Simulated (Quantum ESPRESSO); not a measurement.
**Geometry relaxation, with input and output: Cu (part 1 of 2)**

- system: Cu (P-1, 2 atoms in the cell)
- method: Kohn-Sham DFT of a periodic cell, PBEsol with D3, SSSP 1.3 efficiency PBE, no spin polarisation (Quantum ESPRESSO 7.5)

The structure derives from a Materials Project entry.

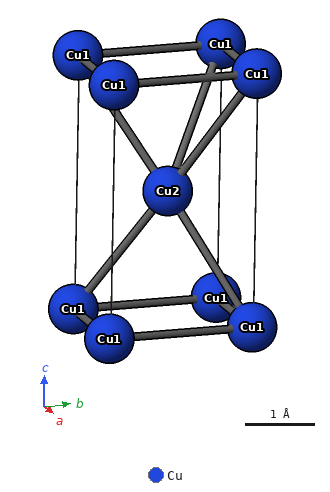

The structure as given in the input (ball-and-stick view of the cell of the calculation, seen slightly off an axis; atoms are numbered from 1 in the order of the input). An atom can appear more than once, as a periodic image.

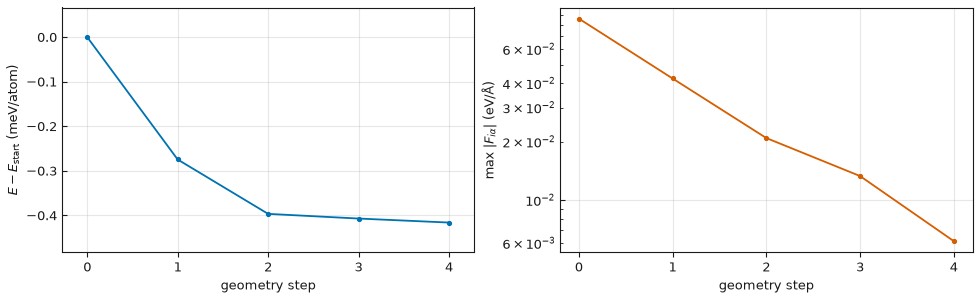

Progress of the relaxation, step by step (steps are counted from 0). Over 4 geometry steps the energy falls by 0.4 meV per atom. Largest force component: 0.086 eV/Å at the start, 0.0061 eV/Å at the end. The largest moves, 0.007 Å, are those of Cu1 and Cu2. The cell stays as it was. Distances before and after: Cu1–Cu2 2.341 → 2.355 Å. The space group stays P-1 (No. 2). (Atoms are counted from 1 in the order of the input.)

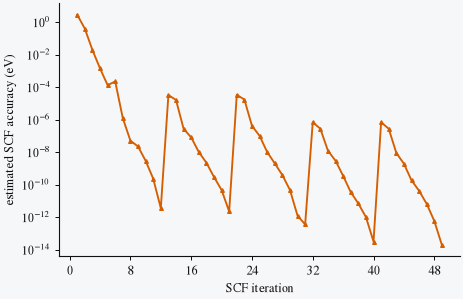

Convergence of the self-consistent field: estimated SCF accuracy against the iteration. The field takes 49 iterations in all.

The input that produced these results follows, with the program's output.

**Input**
```
&CONTROL
  calculation = 'relax'
  prefix = 'pwscf'
  outdir = './tmp'
  pseudo_dir = './pseudo'
  tprnfor = .true.
  disk_io = 'low'
  nstep = 40
  forc_conv_thr = 0.0004
  etot_conv_thr = 1d-05
/
&SYSTEM
  ibrav = 0
  nat = 2
  ntyp = 1
  ecutwfc = 55
  ecutrho = 440
  nbnd = 18
  input_dft = 'pbesol'
  occupations = 'smearing'
  smearing = 'gaussian'
  degauss = 0.01469973
  vdw_corr = 'grimme-d3'
  dftd3_version = 3
  nosym = .true.
/
&ELECTRONS
  conv_thr = 1d-12
  electron_maxstep = 120
  mixing_beta = 0.5
  mixing_mode = 'TF'
/
&IONS
  ion_dynamics = 'bfgs'
/
ATOMIC_SPECIES
Cu    63.5460 Cu.paw.z_11.ld1.psl.v1.0.0-low.upf
CELL_PARAMETERS angstrom
  -1.3451805500    1.4798272100    1.3648201900
   1.3899925300   -1.4970715800    1.4298850100
   2.5907885700    2.8325142700    0.0289040800
ATOMIC_POSITIONS crystal
Cu     0.0090066600    0.9882266300    0.0010877200
Cu     0.4909933400    0.5117733700    0.4989122800
K_POINTS automatic
8 8 5 0 0 0
```

Launched with:
```bash
OMP_NUM_THREADS=1 pw.x -in pw.in > pw.out
```

**The program's output**
```
This program is part of the open-source Quantum ESPRESSO suite
     for quantum simulation of materials; please cite
         "P. Giannozzi et al., J. Phys.:Condens. Matter 21 395502 (2009);
         "P. Giannozzi et al., J. Phys.:Condens. Matter 29 465901 (2017);
         "P. Giannozzi et al., J. Chem. Phys. 152 154105 (2020);
          URL
     in publications or presentations arising from this work. More details at

     file Cu.paw.z_11.ld1.psl.v1.0.0-low.upf: wavefunction(s)  4S 3D renormalized

     IMPORTANT: XC functional enforced from input :
     Exchange-correlation= PBESOL
                           (   1   4  10   8   0   0   0)
     Any further DFT definition will be discarded
     Please, verify this is what you really want

     G-vector sticks info
     --------------------
     sticks:   dense  smooth     PW     G-vecs:    dense   smooth      PW
     Sum         707     353    125                22715     8013    1605

     Using Slab Decomposition

     bravais-lattice index     =            0
     lattice parameter (alat)  =       4.5754  a.u.
     unit-cell volume          =     145.7380 (a.u.)^3
     number of atoms/cell      =            2
     number of atomic types    =            1
     number of electrons       =        22.00
     number of Kohn-Sham states=           18
     kinetic-energy cutoff     =      55.0000  Ry
     charge density cutoff     =     440.0000  Ry
     scf convergence threshold =      1.0E-12
     mixing beta               =       0.5000
     number of iterations used =            8  TF        mixing
     energy convergence thresh.=      1.0E-05
     force convergence thresh. =      4.0E-04
     Exchange-correlation= PBESOL
                           (   1   4  10   8   0   0   0)
     nstep                     =           40

     celldm(1)=   4.575375  celldm(2)=   0.000000  celldm(3)=   0.000000
     celldm(4)=   0.000000  celldm(5)=   0.000000  celldm(6)=   0.000000

     crystal axes: (cart. coord. in units of alat)
               a(1) = (  -0.555588   0.611200   0.563699 )
               a(2) = (   0.574096  -0.618322   0.590573 )
               a(3) = (   1.070050   1.169888   0.011938 )

     reciprocal axes: (cart. coord. in units 2 pi/alat)
               b(1) = ( -0.458923  0.410817  0.876240 )
               b(2) = (  0.428615 -0.400782  0.857001 )
               b(3) = (  0.466297  0.428328 -0.004834 )

     PseudoPot. # 1 for Cu read from file:
     Cu.paw.z_11.ld1.psl.v1.0.0-low.upf
     Pseudo is Projector augmented-wave + core cor, Zval = 11.0
     Generated using &quot;atomic&quot; code by A. Dal Corso  v.6.3MaX
     Shape of augmentation charge: PSQ
     Using radial grid of 1199 points,  6 beta functions with:
                l(1) =   0
                l(2) =   0
                l(3) =   1
                l(4) =   1
                l(5) =   2
                l(6) =   2
     Q(r) pseudized with 0 coefficients

     atomic species   valence    mass     pseudopotential
     Cu               11.00    63.54600     Cu( 1.00)

     No symmetry found

   Cartesian axes

     site n.     atom                  positions (alat units)
         1        Cu     tau(   1) = (   0.5634970  -0.6042649   0.5887096  )
         2        Cu     tau(   2) = (   0.5548783   0.5673257   0.5849680  )

     --------------------------------------------
     DFT-D3 Dispersion Correction (3-body terms):
     --------------------------------------------
       Reference C6 values for interpolation:

         atom   Coordination number   C6
         Cu         0.000           674.36
         Cu         0.958           349.99

       Values used:

         atom   Coordination number  R0_AB[au]  C6      C8
         Cu         9.284            3.119    349.99  28675.33
         Cu         9.284            3.119    349.99  28675.33

         Molecular C6 ( Ry / a.u.^6 ) =      1399.98

     number of k points=   162  Gaussian smearing, width (Ry)=  0.0147

     Number of k-points >= 100: set verbosity='high' to print them.

     Dense  grid:    22715 G-vectors     FFT dimensions: (  32,  32,  50)

     Smooth grid:     8013 G-vectors     FFT dimensions: (  24,  24,  36)

     Initial potential from superposition of free atoms

     starting charge      21.9995, renormalised to      22.0000
     Starting wfcs are   18 randomized atomic wfcs

     Self-consistent Calculation

     iteration #  1     ecut=    55.00 Ry     beta= 0.50
     Davidson diagonalization with overlap
     ethr =  1.00E-02,  avg # of iterations =  5.2

     Threshold (ethr) on eigenvalues was too large:
     Diagonalizing with lowered threshold

     Davidson diagonalization with overlap
     ethr =  9.08E-04,  avg # of iterations =  1.0

     total energy              =    -420.83130234 Ry
     estimated scf accuracy    <       0.20306946 Ry

     iteration #  2     ecut=    55.00 Ry     beta= 0.50
     Davidson diagonalization with overlap
     ethr =  9.23E-04,  avg # of iterations =  2.1

     total energy              =    -420.88026937 Ry
     estimated scf accuracy    <       0.02887107 Ry

     iteration #  3     ecut=    55.00 Ry     beta= 0.50
     Davidson diagonalization with overlap
     ethr =  1.31E-04,  avg # of iterations =  2.1

     total energy              =    -420.88481841 Ry
     estimated scf accuracy    <       0.00142670 Ry

     iteration #  4     ecut=    55.00 Ry     beta= 0.50
     Davidson diagonalization with overlap
     ethr =  6.48E-06,  avg # of iterations =  4.0

     total energy              =    -420.88484022 Ry
     estimated scf accuracy    <       0.00010471 Ry

     iteration #  5     ecut=    55.00 Ry     beta= 0.50
     Davidson diagonalization with overlap
     ethr =  4.76E-07,  avg # of iterations =  2.4

     total energy              =    -420.88485059 Ry
     estimated scf accuracy    <       0.00000934 Ry

     iteration #  6     ecut=    55.00 Ry     beta= 0.50
     Davidson diagonalization with overlap
     ethr =  4.25E-08,  avg # of iterations =  2.4

     total energy              =    -420.88485062 Ry
     estimated scf accuracy    <       0.00001608 Ry

     iteration #  7     ecut=    55.00 Ry     beta= 0.50
     Davidson diagonalization with overlap
     ethr =  4.25E-08,  avg # of iterations =  1.5

     total energy              =    -420.88485302 Ry
     estimated scf accuracy    <       0.00000009 Ry

     iteration #  8     ecut=    55.00 Ry     beta= 0.50
     Davidson diagonalization with overlap
     ethr =  4.22E-10,  avg # of iterations =  3.3

     total energy              =    -420.88485306 Ry
     estimated scf accuracy    <          3.7E-09 Ry

     iteration #  9     ecut=    55.00 Ry     beta= 0.50
     Davidson diagonalization with overlap
     ethr =  1.70E-11,  avg # of iterations =  2.7

     total energy              =    -420.88485306 Ry
     estimated scf accuracy    <          1.6E-09 Ry

     iteration # 10     ecut=    55.00 Ry     beta= 0.50
     Davidson diagonalization with overlap
     ethr =  7.15E-12,  avg # of iterations =  1.1

     total energy              =    -420.88485306 Ry
     estimated scf accuracy    <          2.1E-10 Ry

     iteration # 11     ecut=    55.00 Ry     beta= 0.50
     Davidson diagonalization with overlap
     ethr =  9.70E-13,  avg # of iterations =  1.5

     total energy              =    -420.88485306 Ry
     estimated scf accuracy    <          1.7E-11 Ry

     iteration # 12     ecut=    55.00 Ry     beta= 0.50
     Davidson diagonalization with overlap
     ethr =  1.00E-13,  avg # of iterations =  2.0

     End of self-consistent calculation

     Number of k-points >= 100: set verbosity='high' to print the bands.

     the Fermi energy is    14.1099 ev

!    total energy              =    -420.88485306 Ry
     total all-electron energy =     -6614.644385 Ry
     estimated scf accuracy    <          2.6E-13 Ry
     smearing contrib. (-TS)   =      -0.00115937 Ry
     internal energy E=F+TS    =    -420.88369369 Ry

     The total energy is F=E-TS. E is the sum of the following terms:
     one-electron contribution =     -48.28069779 Ry
     hartree contribution      =      58.38056896 Ry
     xc contribution           =     -88.41828861 Ry
     ewald contribution        =    -167.26551898 Ry
     DFT-D3 Dispersion         =      -0.05201748 Ry
     one-center paw contrib.   =    -175.24773978 Ry

     convergence has been achieved in  12 iterations

     Forces acting on atoms (cartesian axes, Ry/au):

     atom    1 type  1   force =    -0.00335260   -0.00317396    0.00221980
     atom    2 type  1   force =     0.00335260    0.00317396   -0.00221980

     Total force =     0.007245     Total SCF correction =     0.000000

     BFGS Geometry Optimization
     Energy error            =      5.2E-05 Ry
     Gradient error          =      3.4E-03 Ry/Bohr

     number of scf cycles    =   1
     number of bfgs steps    =   0

     energy             new  =    -420.8848530571 Ry

     new trust radius        =       0.0051226428 bohr
     new conv_thr            =            1.0E-12 Ry

ATOMIC_POSITIONS (crystal)
Cu               0.0094830673        0.9886063728        0.0004465623
Cu               0.4905169327        0.5113936272        0.4995534377

     NEW-OLD atomic charge density approx. for the potential

     Self-consistent Calculation

     iteration #  1     ecut=    55.00 Ry     beta= 0.50
     Davidson diagonalization with overlap
     ethr =  1.00E-06,  avg # of iterations =  3.0

     Threshold (ethr) on eigenvalues was too large:
     Diagonalizing with lowered threshold

     Davidson diagonalization with overlap
     ethr =  8.53E-09,  avg # of iterations =  3.3

     total energy              =    -420.88489446 Ry
     estimated scf accuracy    <       0.00000236 Ry

     iteration #  2     ecut=    55.00 Ry     beta= 0.50
     Davidson diagonalization with overlap
     ethr =  1.07E-08,  avg # of iterations =  1.0

     total energy              =    -420.88489350 Ry
     estimated scf accuracy    <       0.00000121 Ry

     iteration #  3     ecut=    55.00 Ry     beta= 0.50
     Davidson diagonalization with overlap
     ethr =  5.48E-09,  avg # of iterations =  1.3

     total energy              =    -420.88489347 Ry
     estimated scf accuracy    <       0.00000002 Ry

     iteration #  4     ecut=    55.00 Ry     beta= 0.50
     Davidson diagonalization with overlap
     ethr =  1.00E-10,  avg # of iterations =  2.0

     total energy              =    -420.88489340 Ry
     estimated scf accuracy    <          5.8E-09 Ry

     iteration #  5     ecut=    55.00 Ry     beta= 0.50
     Davidson diagonalization with overlap
     ethr =  2.64E-11,  avg # of iterations =  2.0

     total energy              =    -420.88489340 Ry
     estimated scf accuracy    <          7.4E-10 Ry

     iteration #  6     ecut=    55.00 Ry     beta= 0.50
     Davidson diagonalization with overlap
     ethr =  3.37E-12,  avg # of iterations =  2.0

     total energy              =    -420.88489340 Ry
     estimated scf accuracy    <          1.6E-10 Ry

     iteration #  7     ecut=    55.00 Ry     beta= 0.50
     Davidson diagonalization with overlap
     ethr =  7.16E-13,  avg # of iterations =  1.2

     total energy              =    -420.88489340 Ry
     estimated scf accuracy    <          2.1E-11 Ry

     iteration #  8     ecut=    55.00 Ry     beta= 0.50
     Davidson diagonalization with overlap
     ethr =  1.00E-13,  avg # of iterations =  2.0

     total energy              =    -420.88489340 Ry
     estimated scf accuracy    <          3.4E-12 Ry

     iteration #  9     ecut=    55.00 Ry     beta= 0.50
     Davidson diagonalization with overlap
     ethr =  1.00E-13,  avg # of iterations =  1.0

     End of self-consistent calculation

     Number of k-points >= 100: set verbosity='high' to print the bands.

     the Fermi energy is    14.1098 ev

!    total energy              =    -420.88489340 Ry
     total all-electron energy =     -6614.644426 Ry
     estimated scf accuracy    <          1.6E-13 Ry
     smearing contrib. (-TS)   =      -0.00116080 Ry
     internal energy E=F+TS    =    -420.88373260 Ry

     The total energy is F=E-TS. E is the sum of the following terms:
     one-electron contribution =     -48.27685478 Ry
     hartree contribution      =      58.37869542 Ry
     xc contribution           =     -88.41824401 Ry
     ewald contribution        =    -167.26758075 Ry
     DFT-D3 Dispersion         =      -0.05201573 Ry
     one-center paw contrib.   =    -175.24773275 Ry

     convergence has been achieved in   9 iterations

     Forces acting on atoms (cartesian axes, Ry/au):

     atom    1 type  1   force =    -0.00164757   -0.00156542    0.00162499
     atom    2 type  1   force =     0.00164757    0.00156542   -0.00162499

     Total force =     0.003951     Total SCF correction =     0.000004
     Energy error            =      4.0E-05 Ry
     Gradient error          =      1.6E-03 Ry/Bohr

     number of scf cycles    =   2
     number of bfgs steps    =   1

     energy             old  =    -420.8848530571 Ry
     energy             new  =    -420.8848934026 Ry

     CASE: energy            _new < energy            _old

     new trust radius        =       0.0056349070 bohr
     new conv_thr            =            4.0E-14 Ry

ATOMIC_POSITIONS (crystal)
Cu               0.0101557228        0.9891803856       -0.0001937108
Cu               0.4898442772        0.5108196144        0.5001937108

     NEW-OLD atomic charge density approx. for the potential

     Self-consistent Calculation
```

Cost: the PBEsol+D3 relaxation behind this (2 atoms in its input) took 3 min of wall time on one thread of Intel Xeon Platinum 8488C (Sapphire Rapids). The host was shared with other jobs.
